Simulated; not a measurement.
Input file:

```
crystal:
  lattice:
    - [-2.84300223, 2.84300223, 5.16125264]
    - [2.84300223, -2.84300223, 5.16125264]
    - [2.84300223, 2.84300223, -5.16125264]
  atoms:
    - { symbol: Na, position: [0.25, 0.25, 0.0] }
    - { symbol: Na, position: [0.75, 0.75, 0.0] }
    - { symbol: Br, position: [0.5, 0.0, 0.5] }
    - { symbol: Br, position: [0.0, 0.5, 0.5] }
    - { symbol: F, position: [0.79979999, 0.29979999, 0.83354068] }
    - { symbol: F, position: [0.20020001, 0.70020001, 0.16645932] }
    - { symbol: F, position: [0.46625931, 0.96625931, 0.16645932] }
    - { symbol: F, position: [0.29979999, 0.46625931, 0.5] }
    - { symbol: F, position: [0.03374069, 0.20020001, 0.5] }
    - { symbol: F, position: [0.53374069, 0.03374069, 0.83354068] }
    - { symbol: F, position: [0.70020001, 0.53374069, 0.5] }
    - { symbol: F, position: [0.96625931, 0.79979999, 0.5] }
kpoints:
  mp_grid: { grid: [6, 6, 6] }
hamiltonian:
  xc: pbesol
scf:
  occupations: { method: fermi_dirac, width: 0.03 }
relax:
  f_tol: 0.01
  cell: {}
  max_steps: 120
output:
  write_density: true
  write_potential: true
  elf: true
  volumetric_format: npy
```

Launched as:

```sh
dft run input.yaml --threads 4 --pin off --max-ram 4608MiB --backend cpu --events-out ev --progress --plain --runs-dir out
```

Below, planes, directions and counts refer to the conventional cell (a = 5.78 Å, b = 5.78 Å, c = 10.42 Å, α = 90.00°, β = 90.00°, γ = 90.00°).

The fields are those of the run's last geometry, not of the input's.

Space group I4/mcm; a structure from a database of computed crystals, not necessarily the ambient phase; started from the database structure prototype, which need not be the ambient phase.

Method: DFT, PBEsol, plane waves, PAW.

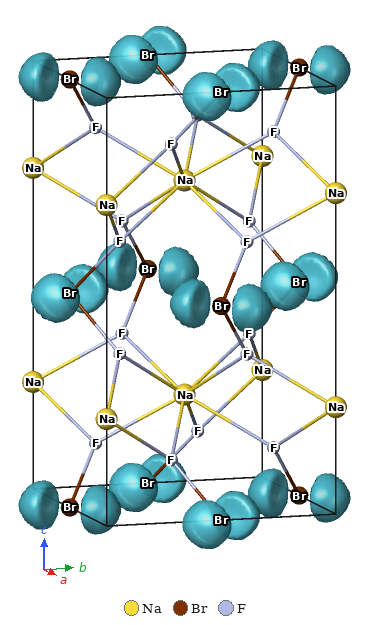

NaBrF4. Isosurface of the ELF at 0.9 (cyan), seen slightly off an axis. Core shells and regions of very low density are left out. Sticks mark near contacts.

In a PAW calculation such maps are meaningful between the atoms, not at the nuclei.

Question: Where are the electrons localised?

Answer: The ELF exceeds this value in eight lobes on Br, pointing away from the bonds (lone pairs), counted in one cell of 24 atoms. Any copies at cell faces, edges or corners count once. Along the contacts the grid gives the following. Br–F (1.92 Å): the ELF peaks at about 0.75 in the valence shell of F, 0.6 Å from its nucleus, and drops to about 0.45 between the two atoms. Na–F (2.49 Å): the ELF is about 0.05 at the midpoint: a closed-shell, largely ionic contact.

Question: Does the calculation give a band gap?

Answer: It is gapped, with a Kohn–Sham gap of 3.0 eV on the k-point mesh, an upper bound to the gap of this method.

The PBEsol relaxation behind this (12 atoms in its input) took 16 s of wall time on 4 threads of Intel Xeon 6975P-C (Granite Rapids), with a peak memory of 0.73 GiB. The host was shared, and the program was a development build.
